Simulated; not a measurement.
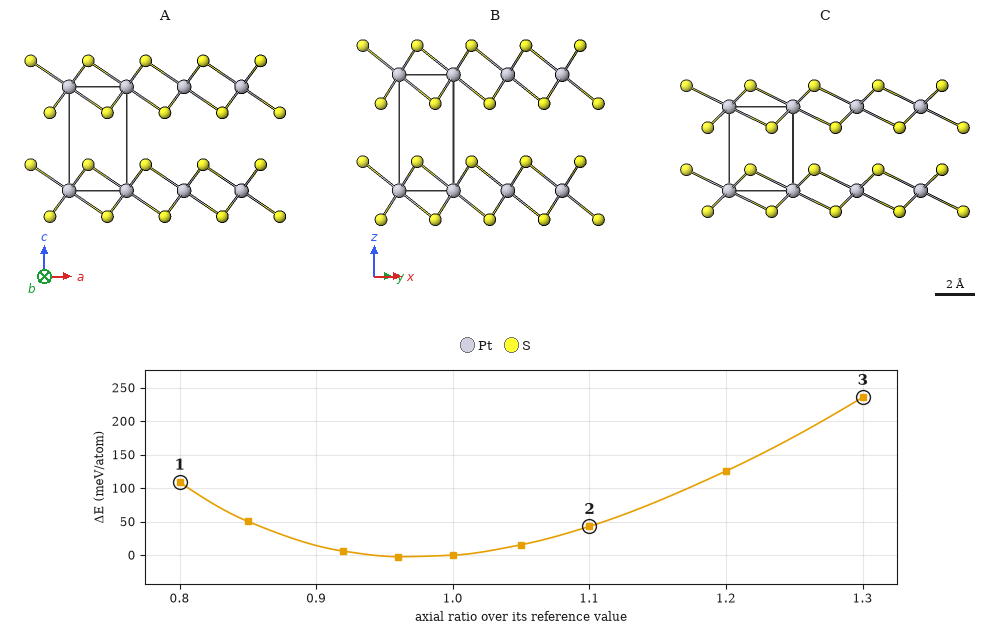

A scan of crystalline PtS2 (P-3m1): the ratio of the cell's length along z to its lengths across, counted as 1 for the reference, is changed at fixed volume (a c/a path), with the atoms kept at their fractional coordinates. x, y and z are the Cartesian axes of the input. The frames are shuffled; the numbered points of the plot belong to them. The picture is a ball-and-stick view of the cell of the calculation, repeated 3 × 3 × 1 with one cell outlined, seen along the b axis.

Theory: DFT LDA, scalar-relativistic, plane waves, PAW. Settings: plane-wave cutoff 420 eV; k-point mesh 12 × 12 × 8; occupations gaussian; smearing width 0.05 eV; no spin polarisation. Energies (free energies at the smearing named) are counted from the cell as listed in its source, which wasn't relaxed.

**Match the frames to the points.**

Point 1 is frame C (the relative ratio 0.80, 109.1 meV/atom); 2 is frame A (the relative ratio 1.10, 42.9 meV/atom); 3 is frame B (the relative ratio 1.30, 235.7 meV/atom). The lowest computed point lies at the relative ratio 0.96 (−2.3 meV/atom). The unrelaxed reference is under a pressure of −5.5 GPa. The distortion keeps the space group P-3m1. At the relative ratio 1.30 the cell of the drawing goes a 3.543 → 3.246 Å, b 3.543 → 3.246 Å, c 5.039 → 6.002 Å. The band gap on the mesh, 0.45 eV in the reference, closes at 0.80, 0.85.

Cost: 9 of the runs behind this (LDA single point; inputs of 3 atoms) took 6.2 to 8.3 s of wall time each (median 6.5 s), on one thread (processor not recorded). The program was a development build.
